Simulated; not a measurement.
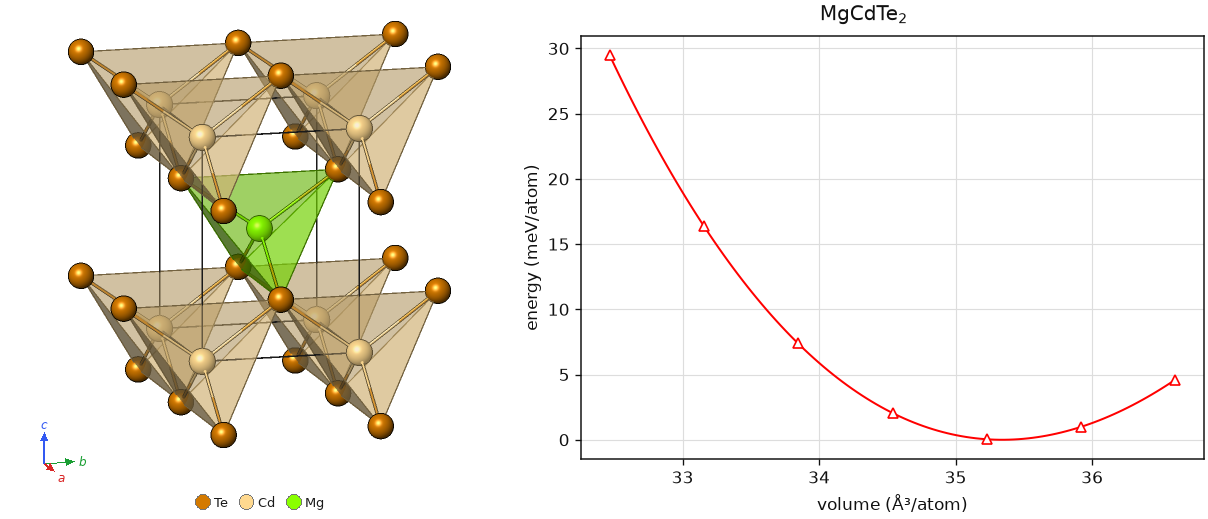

The plot gives the computed energy against volume for MgCdTe₂, space group P-4m2 (No. 115). The conventional cell is drawn beside the plot.

Structure:
```
CELL_PARAMETERS angstrom
4.61362 0.00000 0.00000
0.00000 4.61362 0.00000
0.00000 0.00000 6.49047
ATOMIC_POSITIONS crystal
Te 0.50000 0.00000 0.74455
Te 0.00000 0.50000 0.25545
Cd 0.00000 0.00000 0.00000
Mg 0.50000 0.50000 0.50000
```

Computed with an electronic-structure code: plane-wave DFT, no spin polarisation; energies at scaled volumes of the given cell, shape and fractions fixed, counted from the fit's minimum, third-order Birch-Murnaghan fit. Level: PBE.

k mesh 6×6×4; occupations Fermi–Dirac; smearing width 0.05 eV; potentials built-in PAW; wave cutoff 420 eV; density cutoff 1680 eV.

From this curve and the settings, what does the calculation give for the pressure at the same points?

The pressure falls from 3.55 GPa at volume 32.47 Å³/atom to −1.13 GPa at 36.61 Å³/atom, and changes sign near 35.35 Å³/atom.

```csv
volume (Å³/atom),pressure (GPa)
32.47,3.55
33.16,2.55
33.85,1.65
34.54,0.84
35.23,0.11
35.92,-0.54
36.61,-1.13
```

Note: shape and atomic fractions are frozen while scaling, which makes layered, chain and framework solids too stiff.

Time and hardware: the PBE equation of state behind this (4 atoms in its input) took 50 s (wall time) on 2 threads of Arm Neoverse V1. The host was shared with other jobs. The program was a development build.
